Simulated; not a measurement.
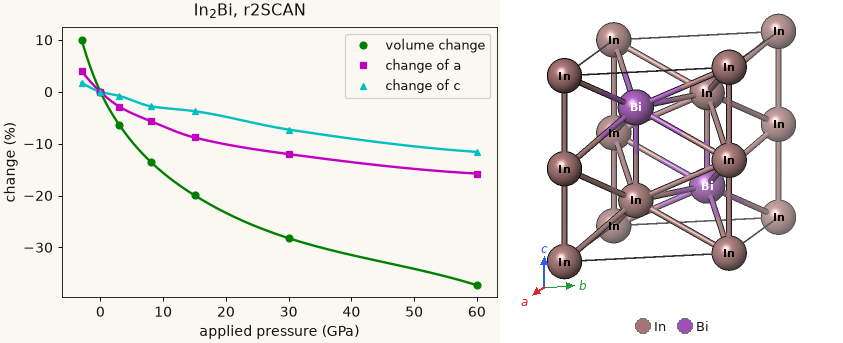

The picture above shows the volume change, change of a and change of c against applied pressure for In₂Bi, space group P6_3/mmc (No. 194). The conventional cell is drawn beside the plot.

Starting cell:
```
CELL_PARAMETERS angstrom
5.64120 0.00000 0.00000
-2.82060 4.88550 0.00000
0.00000 0.00000 6.35940
ATOMIC_POSITIONS crystal
In 0.00000 0.00000 0.00000
In 0.00000 0.00000 0.50000
In 0.33333 0.66667 0.75000
In 0.66667 0.33333 0.25000
Bi 0.33333 0.66667 0.25000
Bi 0.66667 0.33333 0.75000
```

How it was computed, with an electronic-structure code: volume, enthalpy and cell of a crystal along a series of hydrostatic pressures at zero temperature, keeping its symmetry; changes are against the given cell; the k mesh follows the cell and the gap; plane waves with PAW datasets, Γ-centred k mesh. Level: r2SCAN, no spin polarisation.

wave cutoff 500 eV; occupations Gaussian; k mesh at zero pressure 6×6×6; smearing width at zero pressure 0.1 eV.

The change of b equals the change of a.

Question: What does the volume change do across the range?

Answer: It falls from 10.06 % at applied pressure −3 GPa to −37.28 % at 60 GPa.

Question: Read off the course of the change of a.

Answer: It falls from 3.98 % at applied pressure −3 GPa to −15.77 % at 60 GPa.

The computed values:

```csv
applied pressure (GPa),volume change (%),change of a (%),change of c (%)
-3,10.06,3.98,1.79
0,0.00,0.00,0.00
3,-6.37,-2.86,-0.78
8,-13.48,-5.66,-2.78
15,-19.95,-8.81,-3.73
30,-28.22,-12.01,-7.28
60,-37.28,-15.77,-11.59
```

Run times: 7 timed runs behind this (inputs of 6 atoms) took 2 to 6.7 min of wall time each (median 5.8 min), on one thread of Arm Neoverse V1. For example: r2SCAN cell relaxation, 5 min. Launch command: `dft run input.yaml --threads 1 --pin off --max-ram 2560MiB --backend cpu --events-out ev --progress --plain --runs-dir out`. The hosts were shared, so the times are rough. The program was a development build.
